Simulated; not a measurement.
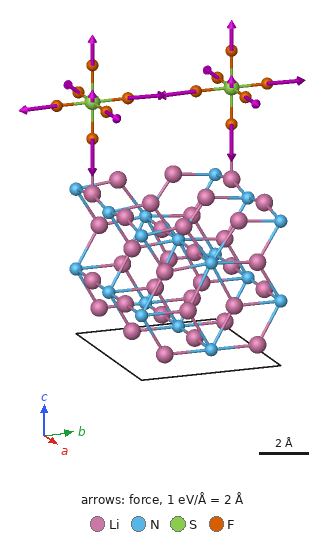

Starting geometry of a slab of composition Li₂₄SN₈F₆ (cut from the P6/mmm phase) with the computed forces as purple arrows. Style: ball-and-stick. Shown: the cell of the calculation, outlined in the plane, without the vacuum, slightly off an axis.

Case: 1 SF6 a cell, donor, over a top Li site. The slab is the (1 1 0) face of Li3N with SF6 on it. 16 atoms are held fixed.

These are results of DFT PBE+D3(BJ), scalar-relativistic, plane waves, PAW, not measurements. (plane-wave cutoff 420 eV; k-point mesh 2 × 3 × 1; occupations gaussian; smearing width 0.05 eV; no spin polarisation; dipole correction; atoms relaxed in a fixed cell; force threshold 0.04 eV/Å; at most 100 steps)

> What follows when this structure is relaxed?

It isn't relaxed: the largest force vector, on F atoms, is 0.86 eV/Å. The final displacements follow the starting forces only in part (cosine between the two patterns 0.39). The energy falls by 78.7 meV per cell of the calculation in 5 geometry steps. The largest force component goes from 0.86 to 0.035 eV/Å. An F atom moves most: 0.11 Å along the normal (+c). Largest moves by element: F 0.11 Å, S 0.09 Å, Li 0.02 Å, N 0.01 Å. The lattice vectors keep their values. Among the contacts that change: F–S 1.580 → 1.630 Å, F–Li 2.360 → 2.394 Å, F–S 1.580 → 1.599 Å, Li–Li 2.062 → 2.076 Å. Cost: 2 min on 4 threads of Intel(R) Xeon(R) Platinum 8488C (Sapphire Rapids), on a shared host, peak memory 2.5 GiB.

Limits of the set-up: the periodic images lie only 6.2 Å apart, so the values are limited by the cell's size.
